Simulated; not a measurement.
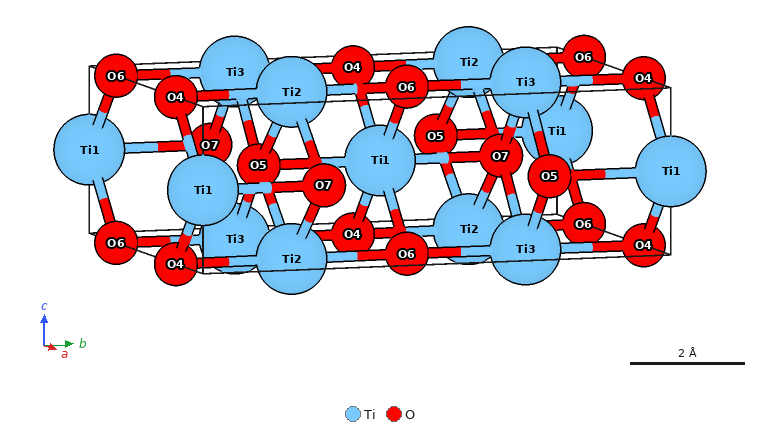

Fig. 1: The input geometry of the first run (ball-and-stick view of the cell 2 times as large as that of the calculation, set on its symmetry axes, seen slightly off an axis; atoms are numbered from 1 in the order of the input). An atom can appear more than once, as a periodic image. Near neighbours in the periodic cell (some may lie outside the picture): Ti has 6 O at 2.11 to 2.25 Å; O has 4 Ti at 2.11 to 2.18 Å; O has 5 Ti at 2.16 to 2.25 Å.

**Mending a single-point calculation on Ti3O4**

System: Ti3O4 (Cmmm, 7 atoms in the cell, total charge +10).
Method of the first run: DFT, PBEsol, plane waves, PAW, no spin polarisation.

The structure derives from a Materials Project entry. Some settings of this run were made unusual or wrong on purpose. Text and figures count atoms from 1; the logs count them from 0 in places.

Input file, the first run:
```yaml
crystal:
  lattice:
    - [3.1458415289, -4.352782342, 0.0]
    - [3.1458415289, 4.352782342, 0.0]
    - [0.0, 0.0, 2.9690273776]
  atoms:
    - { symbol: Ti, position: [0.0, 0.0, 0.5] }
    - { symbol: Ti, position: [0.5, 0.0, 0.0] }
    - { symbol: Ti, position: [0.0, 0.5, 0.0] }
    - { symbol: O, position: [0.7627833108, 0.7627833108, 0.0] }
    - { symbol: O, position: [0.2588765552, 0.7411234448, 0.5] }
    - { symbol: O, position: [0.2372166892, 0.2372166892, 0.0] }
    - { symbol: O, position: [0.7411234448, 0.2588765552, 0.5] }
basis:
  ecutwfc: 420
kpoints:
  mp_grid: { grid: [8, 8, 14] }
hamiltonian:
  xc: pbesol
scf:
  occupations: { method: gaussian, width: 0.15 }
  max_iter: 60
output:
  forces: true
  eigenvalues: true
  stress: true
total_charge: 10
```

Launched with:
```bash
dft run input.yaml --threads 2 --pin off --max-ram 5120MiB --backend cpu --events-out ev --progress --plain --runs-dir out
```

Hardware: 2 threads of Intel Xeon @ 2.50GHz (Skylake/Cascade Lake), 189 GiB of memory available, shared host.

Output, shortened to warnings, some set-up lines, iterations and results (the first run):
```
Basis set: ecut = 420 eV, 1589 PW (Γ), exchange–correlation on 72×72×40 points (8 copies of the dense FFT grid, shifted against one another)
Symmetry: 8 space group operations
k-points: 168 of 896
Initial density: superposition of atomic densities (neutral atoms scaled as one to the charged cell's electrons: chi_scale 0, normalization atom), corrected by the library's trained network
[...]
SCF iter   1: F=—  HF=-9807.151891 eV  |F-HF|=—  |Δ(HF+E_count)|=         —  Δρ=8.26e-1  dr2=7.35e2  ethr=1.77e-3  ⟨swp⟩=7.2  Hψ=27694  notcnv=0
SCF iter   2: F=—  HF=-9800.958936 eV  |F-HF|=—  |Δ(HF+E_count)|=    6.19e0  Δρ=5.11e-1  dr2=2.11e2  ethr=1.77e-3  ⟨swp⟩=11.3  Hψ=41830  notcnv=0  defer=129
SCF iter   3: F=—  HF=-9790.269830 eV  |F-HF|=—  |Δ(HF+E_count)|=    1.07e1  Δρ=3.87e-1  dr2=1.80e2  ethr=1.77e-3  ⟨swp⟩=9.5  Hψ=26015  notcnv=1  defer=124
SCF iter   4: F=—  HF=-9762.303040 eV  |F-HF|=—  |Δ(HF+E_count)|=    2.80e1  Δρ=1.70e-1  dr2=3.65e1  ethr=1.77e-3  ⟨swp⟩=7.4  Hψ=20123  notcnv=0  defer=105
SCF iter   5: F=—  HF=-9760.860948 eV  |F-HF|=—  |Δ(HF+E_count)|=    1.44e0  Δρ=2.80e-1  dr2=8.30e1  ethr=1.77e-3  ⟨swp⟩=5.5  Hψ=14345  notcnv=0  defer=44
[... 10 lines ...]
SCF iter  16: F=—  HF=-9754.254382 eV  |F-HF|=—  |Δ(HF+E_count)|=   2.74e-5  Δρ=1.85e-4  dr2=1.82e-5  ethr=5.15e-7  ⟨swp⟩=2.8  Hψ=7896  notcnv=0  defer=36
SCF iter  17: F=—  HF=-9754.254293 eV  |F-HF|=—  |Δ(HF+E_count)|=   8.93e-5  Δρ=5.84e-5  dr2=9.71e-7  ethr=3.64e-8  ⟨swp⟩=2.6  Hψ=8545  notcnv=0  defer=35
SCF iter  18: F=—  HF=-9754.254293 eV  |F-HF|=—  |Δ(HF+E_count)|=   9.81e-8  Δρ=1.80e-5  dr2=2.25e-7  ethr=1.94e-9  ⟨swp⟩=2.7  Hψ=9094  notcnv=0  defer=34
SCF iter  19: F=-9754.254293 eV  HF=-9754.254293 eV  |F-HF|=4.58e-9  |Δ(HF+E_count)|=   3.59e-9  Δρ=4.79e-6  dr2=8.63e-9  ethr=2.00e-10  ⟨swp⟩=19.0  Hψ=35793  notcnv=0
SCF 1 converged in 19 iterations: F = -9754.254293 eV  dr2 = 8.63e-9
SCF converged after 19 iterations
Free energy (F): -9754.254293 eV
Harris-Foulkes:  -9754.254293 eV  (|F-HF|=4.58e-9)
Internal energy: -9754.160201 eV  (E = F + TS)
E sigma→0 (E₀):  -9754.207247 eV
Entropy (-TS):   -0.094092 eV (-13.442 meV/atom)
Fermi energy:    4.858935 eV
--- Per-component energies (eV) ---
  E_band       = -775.295085
  E_kinetic    = 1295.026267
  E_local      = -3838.751877  (includes V_loc(G=0)·N_el)
  E_nonlocal   = 159.148504
  E_hartree    = 1397.125840
  E_xc         = -480.435400
  E_vxc        = -605.252329  (∫ρ·V_xc dr)
  E_paw        = -3621.332123  (= ΣΔE_a)
  E_vpaw       = -579.725327  (= ΣTr[D̂ρ^β])
  E_aug_tail   = 0.008073  (compensation charges beyond the density's cutoff)
  E_ewald      = -4665.508790
  E_core_change = 0.559305  (= ΣΔE_core)
  E_smearing   = -0.094092  (= −TS)
  E_closure    = -0.000000  (closes the sum)
  E_deformation_potential = 193.201655  (in the stress; not in F)
  Σ components = -9754.254293   (vs F -9754.254293, Δ=0.00e0)
--- Forces (eV/Å), atoms counted from 1 ---
  atom   1  Ti     0.00000000     0.00000000     0.00000000
  atom   2  Ti     0.00000000     0.00000000     0.00000000
  atom   3  Ti    -0.00000000     0.00000000     0.00000000
  atom   4  O     -2.15388541     0.00000000     0.00000000
  atom   5  O      0.00000000    -0.63979597     0.00000000
  atom   6  O      2.15388541     0.00000000     0.00000000
  atom   7  O      0.00000000     0.63979597     0.00000000
  max |Σ_I F_I| component: 0.00e0 eV/Å
--- Stress (GPa, compression-positive) ---
       58.894560       0.000000       0.000000
        0.000000      66.397662       0.000000
        0.000000       0.000000      96.780393
  P = ⅓ Tr σ = 74.0242 GPa (740.242 kbar)
```

**Diagnose this run and give a change of the input that cures it.**

A setting was made wrong on purpose: a charge that the system can't hold (`total_charge`). So large a charge makes the cell unphysical, and its energy depends on the uniform background. The run converged all the same; its numbers are those of the faulty input and shouldn't be used. The cell is charged and computed with a neutralising background, so its energy and pressure depend on the cell and aren't those of a real crystal.

A run of the same system that converges differs from this input as follows (lines with − go, lines with + come):
```diff
-  max_iter: 60
-total_charge: 10
```

Output, shortened to warnings, some set-up lines, iterations and results (the second run):
```
Basis set: ecut = 420 eV, 1589 PW (Γ), exchange–correlation on 72×72×40 points (8 copies of the dense FFT grid, shifted against one another)
Symmetry: 8 space group operations
k-points: 168 of 896
Initial density: superposition of atomic densities (neutral atoms: chi_scale 0, normalization atom), corrected by the library's trained network
[...]
SCF iter   1: F=—  HF=-9673.775467 eV  |F-HF|=—  |Δ(HF+E_count)|=         —  Δρ=1.87e-2  dr2=2.31e-1  ethr=1.77e-3  ⟨swp⟩=4.6  Hψ=23629  notcnv=0
SCF iter   2: F=—  HF=-9673.755058 eV  |F-HF|=—  |Δ(HF+E_count)|=   2.04e-2  Δρ=1.59e-2  dr2=1.36e-1  ethr=3.84e-4  ⟨swp⟩=2.0  Hψ=11653  notcnv=0  defer=107
SCF iter   3: F=—  HF=-9673.720034 eV  |F-HF|=—  |Δ(HF+E_count)|=   3.50e-2  Δρ=9.63e-4  dr2=7.21e-4  ethr=2.27e-4  ⟨swp⟩=2.0  Hψ=10189  notcnv=0  defer=107
SCF iter   4: F=—  HF=-9673.719984 eV  |F-HF|=—  |Δ(HF+E_count)|=   5.01e-5  Δρ=2.19e-4  dr2=2.83e-5  ethr=1.20e-6  ⟨swp⟩=2.0  Hψ=8825  notcnv=0  defer=107
SCF iter   5: F=—  HF=-9673.719923 eV  |F-HF|=—  |Δ(HF+E_count)|=   6.09e-5  Δρ=5.25e-5  dr2=1.74e-6  ethr=4.71e-8  ⟨swp⟩=2.0  Hψ=8722  notcnv=0  defer=107
SCF iter   6: F=—  HF=-9673.719923 eV  |F-HF|=—  |Δ(HF+E_count)|=   4.74e-7  Δρ=2.05e-5  dr2=2.69e-7  ethr=2.91e-9  ⟨swp⟩=2.0  Hψ=8959  notcnv=0  defer=107
SCF iter   7: F=-9673.719923 eV  HF=-9673.719923 eV  |F-HF|=3.88e-9  |Δ(HF+E_count)|=   2.66e-9  Δρ=3.89e-6  dr2=7.32e-9  ethr=1.67e-10  ⟨swp⟩=8.5  Hψ=24206  notcnv=0
SCF 1 converged in 7 iterations: F = -9673.719923 eV  dr2 = 7.32e-9
SCF converged after 7 iterations
Free energy (F): -9673.719923 eV
Harris-Foulkes:  -9673.719923 eV  (|F-HF|=3.88e-9)
Internal energy: -9673.673014 eV  (E = F + TS)
E sigma→0 (E₀):  -9673.696469 eV
Entropy (-TS):   -0.046909 eV (-6.701 meV/atom)
Fermi energy:    11.917383 eV
--- Per-component energies (eV) ---
  E_band       = -545.800400
  E_kinetic    = 1502.349690
  E_local      = -4071.015816  (includes V_loc(G=0)·N_el)
  E_nonlocal   = 217.434895
  E_hartree    = 1594.597428
  E_xc         = -579.533314
  E_vxc        = -736.022584  (∫ρ·V_xc dr)
  E_paw        = -3672.566341  (= ΣΔE_a)
  E_vpaw       = -647.751920  (= ΣTr[D̂ρ^β])
  E_aug_tail   = 0.009929  (compensation charges beyond the density's cutoff)
  E_ewald      = -4665.508790
  E_core_change = 0.559305  (= ΣΔE_core)
  E_smearing   = -0.046909  (= −TS)
  E_closure    = -0.000000  (closes the sum)
  Σ components = -9673.719923   (vs F -9673.719923, Δ=0.00e0)
--- Forces (eV/Å), atoms counted from 1 ---
  atom   1  Ti     0.00000000     0.00000000     0.00000000
  atom   2  Ti    -0.00000000     0.00000000     0.00000000
  atom   3  Ti     0.00000000     0.00000000     0.00000000
  atom   4  O      1.37302587     0.00000000     0.00000000
  atom   5  O      0.00000000     1.04522628     0.00000000
  atom   6  O     -1.37302587     0.00000000     0.00000000
  atom   7  O      0.00000000    -1.04522628     0.00000000
  max |Σ_I F_I| component: 0.00e0 eV/Å
--- Stress (GPa, compression-positive) ---
      -26.659775       0.000000       0.000000
        0.000000     -33.522896       0.000000
        0.000000       0.000000     -17.210368
  P = ⅓ Tr σ = -25.7977 GPa (-257.977 kbar)
```

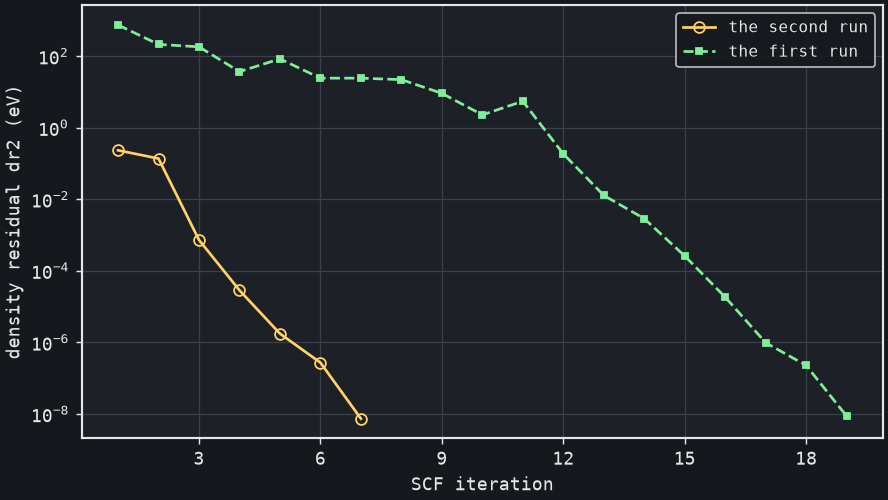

Fig. 2: Convergence of the two runs: density residual dr2 against the SCF iteration. The second run takes 7 iterations in all, and the first run takes 19.

The two runs side by side:

| quantity | the first run | the second run |
| --- | --- | --- |
| outcome | converged | converged |
| free energy per atom (eV) | −1393.4649 | −1381.9600 |
| energy per atom, smearing taken to zero (eV) | −1393.4582 | −1381.9566 |
| gap on the mesh (eV) | 0.00 | 0.00 |
| pressure (GPa) | 74.02 | −25.80 |
| largest force (eV/Å) | 2.154 | 1.373 |
| SCF iterations | 19 | 7 |
| irreducible k-points | 168 | 168 |
| plane waves at Γ | 1589 | 1589 |
| wall time (shared host) | 64 s | 28 s |

The total energies belong to different systems, so their difference says nothing on which is more stable or more accurate. The pressure goes from 74.02 to −25.80 GPa. The largest force goes from 2.154 to 1.373 eV/Å. A charged cell is computed with a uniform neutralising background, so its energy and pressure depend on the cell and aren't those of a real crystal. The SCF takes 7 iterations against 19. On the same kind of shared host the second run took about 0.43 times as long.
